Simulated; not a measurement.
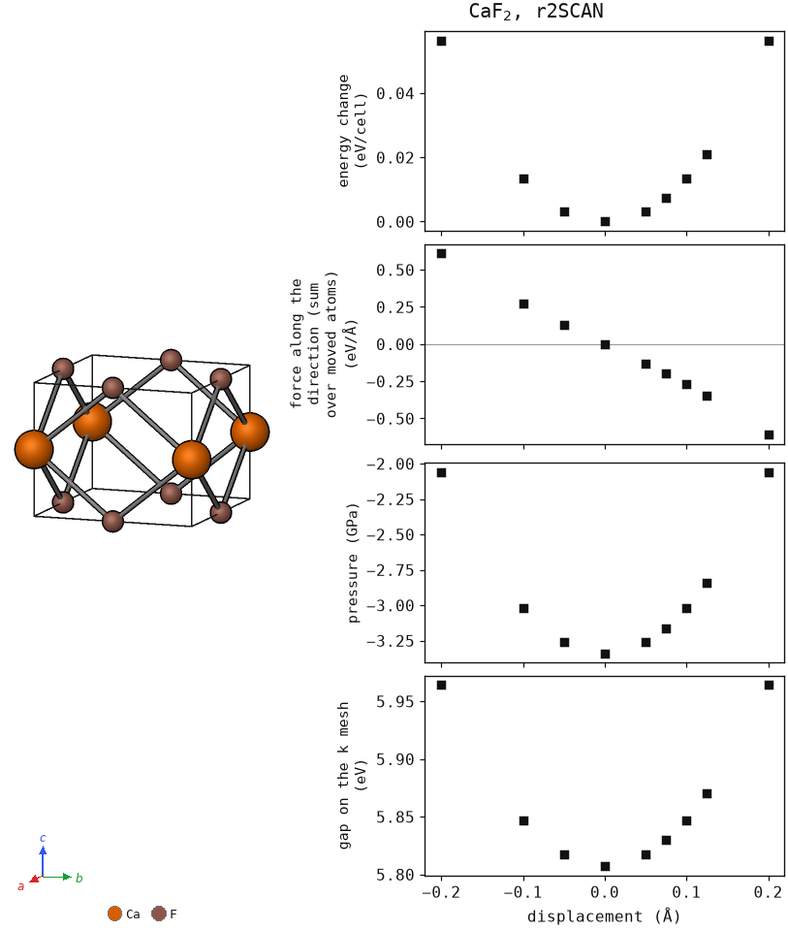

The plot gives the computed energy change, force along the direction (sum over moved atoms), pressure and gap on the k mesh against displacement for CaF₂, space group P4/mmm (No. 123). The cell is drawn beside the plot.

Starting cell:
```yaml
crystal:
  lattice:
    - [3.74957, 0.00000, 0.00000]
    - [0.00000, 3.74957, 0.00000]
    - [0.00000, 0.00000, 3.02289]
  atoms:
    - { symbol: Ca, position: [0.00000, 0.00000, 0.50000] }
    - { symbol: F, position: [0.00000, 0.50000, 0.00000] }
    - { symbol: F, position: [0.50000, 0.00000, 0.00000] }
```

Calculation: all atoms of one element of a crystal moved along a line, all else fixed, by plane-wave density functional theory with PAW datasets, free energies less that of the undisturbed cell, pressure positive in compression; scalar-relativistic. Level: r2SCAN, no spin polarisation.

wave cutoff 500 eV; k mesh 6×6×8; occupations Gaussian; smearing width 0.05 eV; k shift (0, 0, 0) (mesh steps); start as given; moved element F; direction (1, 0, 0) (Cartesian unit vector).

The points at displacement −0.15, −0.05, 0.1 and 0.2 follow from computed ones by symmetry.

The points at displacement −0.150 Å, 0.025 Å, 0.150 Å and 0.175 Å are left out of the plot. What values does the calculation give there?

```csv
displacement (Å),energy change (eV/cell),force along the direction (sum over moved atoms) (eV/Å),pressure (GPa),gap on the k mesh (eV)
-0.150,0.0306,0.43,-2.625,5.897
0.025,0.0008,-0.07,-3.319,5.809
0.150,0.0306,-0.43,-2.625,5.897
0.175,0.0424,-0.51,-2.364,5.928
```

Limits of the calculation: reference crystal is not relaxed.

Time and hardware: 9 of the runs behind this (r2SCAN single point; inputs of 3 atoms) took 4.4 to 24 s of wall time each (median 19 s), on one thread of Arm Neoverse V2 or Intel Xeon at 2.5 GHz (Skylake/Cascade Lake). Launch command: `dft run input.yaml --threads 1 --pin off --max-ram 2560MiB --backend cpu --events-out ev --progress --plain --runs-dir out`. The hosts were shared, and the program was a development build.
